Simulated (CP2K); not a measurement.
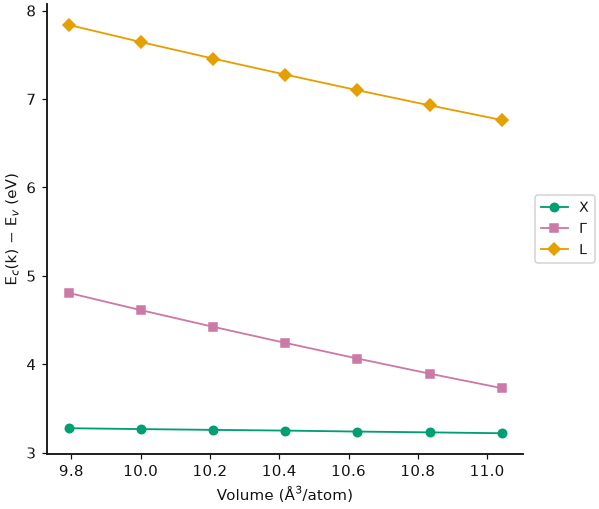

Lowest conduction level at each named k point, counted from the valence-band top at Γ.

System: zincblende AlN, space group F-43m (No. 216), 2 atoms in the primitive cell. The cell is scaled uniformly. Computed with CP2K 2026.2: LDA, GTH_POTENTIALS Al GTH-PADE-q3, N GTH-PADE-q5; TZVP-MOLOPT-PBE-GTH basis, no spin polarisation, no spin-orbit coupling, 10×10×10 k mesh.

How does each level move from 9.79 Å³/atom to 11.04 Å³/atom?

Answer. X falls by 0.06 eV, Γ falls by 1.08 eV and L falls by 1.08 eV.

What are the deformation potentials dE/d ln V?

Answer. Straight lines against ln V have slopes of −0.5 eV at X, −9.0 eV at Γ and −9.0 eV at L.

Which of these conduction levels is lowest, and does that change?

Answer. The lowest is the one at X, over the whole range, so among these points the gap stays indirect.

The values:
| volume | X (eV) | Γ (eV) | L (eV) |
| --- | --- | --- | --- |
| 9.79 Å³/atom | 3.28 | 4.81 | 7.84 |
| 10.00 Å³/atom | 3.27 | 4.61 | 7.64 |
| 10.21 Å³/atom | 3.26 | 4.42 | 7.46 |
| 10.42 Å³/atom | 3.25 | 4.24 | 7.28 |
| 10.63 Å³/atom | 3.24 | 4.06 | 7.10 |
| 10.83 Å³/atom | 3.23 | 3.89 | 6.93 |
| 11.04 Å³/atom | 3.22 | 3.73 | 6.76 |

The basis of atomic orbitals isn't converged, which shifts gaps and empty levels. LDA, GGA and most meta-GGA functionals understate gaps. The usual form of AlN is wurtzite.

Run times: 7 timed runs behind this (LDA single point; inputs of 2 atoms) needed 33 to 42 s of wall time each (median 37 s), on one thread of Arm Neoverse V1. Launch command: `OMP_NUM_THREADS=1 cp2k.psmp -i aln_eos.inp -o aln_eos.out`. The hosts were shared with other jobs, which can slow a run.
